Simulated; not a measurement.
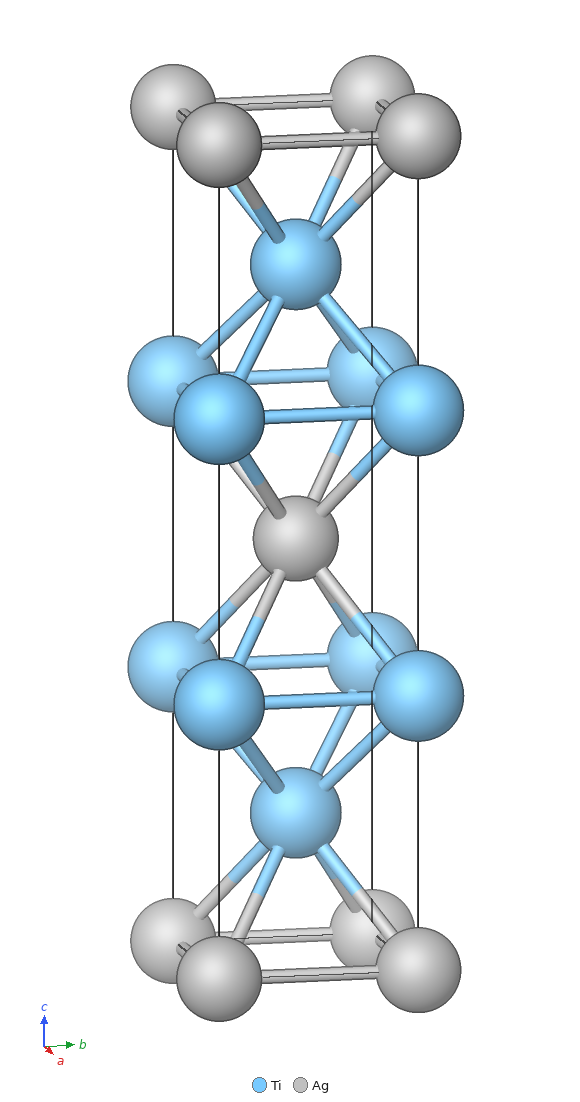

The figure gives a ball-and-stick picture of the atoms, viewed slightly off an axis. The edges of the conventional unit cell are marked.

Edges and angles: a = 2.83 Å, b = 2.83 Å, c = 11.76 Å, α = 90.00°, β = 90.00°, γ = 90.00°.

Bonds shown: Ag–Ag up to 3.17 Å, Ag–Ti up to 3.18 Å, Ti–Ti up to 3.05 Å (cut-off distances).

Question: Read off the composition.

Answer: Ti2Ag. The cell holds 4 Ti, 2 Ag, counting shared atoms by their share.

Question: Which Bravais lattice does it have?

Answer: Body-centred tetragonal.

Question: What is the Hermann-Mauguin symbol of the space group?

Answer: I4/mmm (No. 139), with Ti on 4e and Ag on 2a.

Question: How do the bonded atoms link up through the crystal?

Answer: The bonds build a three-dimensional framework.

The structure was taken from a structure listed in the Materials Project. It was relaxed with the program, DFT PBEsol, scalar-relativistic, plane waves, PAW under a constraint or pressure on the cell, so some stress remains.

At this level of theory the cell isn't at rest (compressed, at 8 GPa), so its distances can differ from those at equilibrium, the more so the softer the solid.

Run time: the run behind this (3 atoms in its input) took 2.9 min of wall time on one thread (processor not recorded). The program was a development build.
